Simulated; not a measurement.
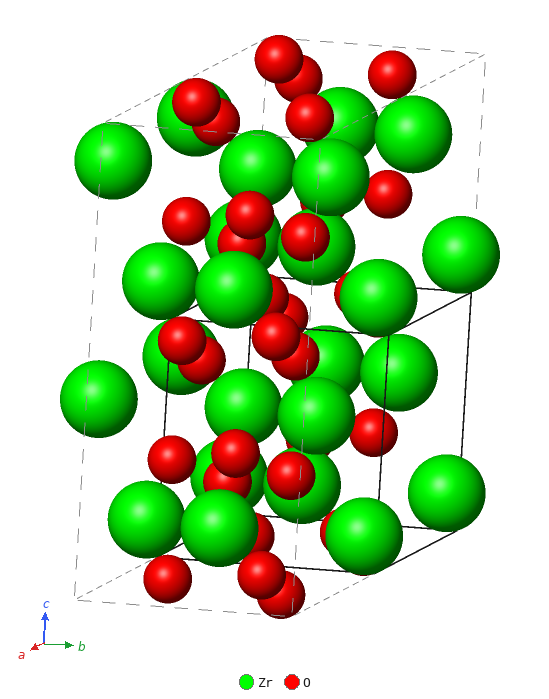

Structure drawing (spheres-only), viewed slightly off an axis. The drawing covers 2×1×2 cells, and the solid lines enclose one conventional unit cell. Cell: a = 5.190 Å, b = 5.242 Å, c = 5.378 Å, α = 90.00°, β = 99.68°, γ = 90.00°.

Give a description of the structure.

The compound is ZrO2. Space group P2_1/c (No. 14), lattice primitive monoclinic. One cell contains 4 Zr, 8 O, 12 atoms in all. The neighbours of Zr are seven O at about 2.1 to 2.3 Å. O takes two kinds of site: 4e with three Zr at about 2.1 to 2.2 Å; 4e with four Zr in a distorted tetrahedral arrangement at about 2.2 to 2.3 Å. Some metal-metal contacts may not be counted.

It derives from a structure listed in the Materials Project. Earlier steps of the study may have refined or changed the cell and positions. An electronic-structure calculation with the program was run on it.

The run behind this (12 atoms in its input) took 18 s of wall time on 8 threads of Arm Neoverse V1, with a peak memory of 0.83 GiB. The host was shared, and the program was a development build.
